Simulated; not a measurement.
Structure data:

```cif
data_structure
_symmetry_space_group_name_H-M 'P 63/m m c'
_symmetry_Int_Tables_number 194
_cell_length_a 3.2793
_cell_length_b 3.2793
_cell_length_c 12.6033
_cell_angle_alpha 90.000
_cell_angle_beta 90.000
_cell_angle_gamma 120.000
_cell_volume 117.38
loop_
_atom_site_label
_atom_site_type_symbol
_atom_site_symmetry_multiplicity
_atom_site_Wyckoff_symbol
_atom_site_fract_x
_atom_site_fract_y
_atom_site_fract_z
_atom_site_occupancy
W1 W 2 d 0.66667 0.33333 0.25000 1
Se1 Se 4 f 0.33333 0.66667 0.38216 1
```

Before looking at a picture, describe the arrangement of atoms.

Answer. The structure is one of WSe₂. Within 0.01 Å the space group is P6_3/mmc (No. 194), primitive hexagonal: 2H molybdenite (MoS₂) type. Counting shared atoms by their share gives 2 W, 4 Se, or 6 atoms. W bonds to six Se in a trigonal prismatic arrangement at 2.52 Å. Se bonds to three W in a trigonal pyramidal arrangement at 2.52 Å. Some metal-metal contacts may not be counted. The contacts within bonding distance build WSe2 layers parallel to (001).

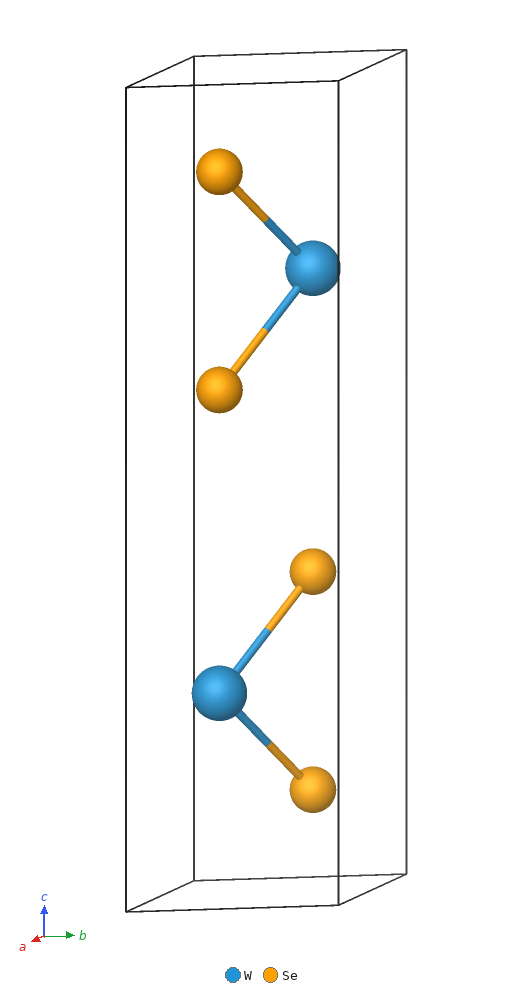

The image is a ball-and-stick drawing of a crystal, viewed slightly off an axis. The lines enclose the unit cell; boundary atoms appear with their images. Colours: tungsten blue, selenium orange.

Starting structure: a structure listed in the Materials Project. Later steps of the study changed the cell or its atoms. It was the input of a calculation with the program.

Timing: a run of the calculation behind this (6 atoms in its input, 2 SCF iterations) took 21 s of wall time on one thread of Intel Xeon 6975P-C (Granite Rapids), with a peak memory of 0.63 GiB. Launch command: `dft run input.yaml --threads 1 --pin off --max-ram 2560MiB --backend cpu --events-out ev --progress --plain --runs-dir out`. The host was shared with other jobs. The program was a development build.
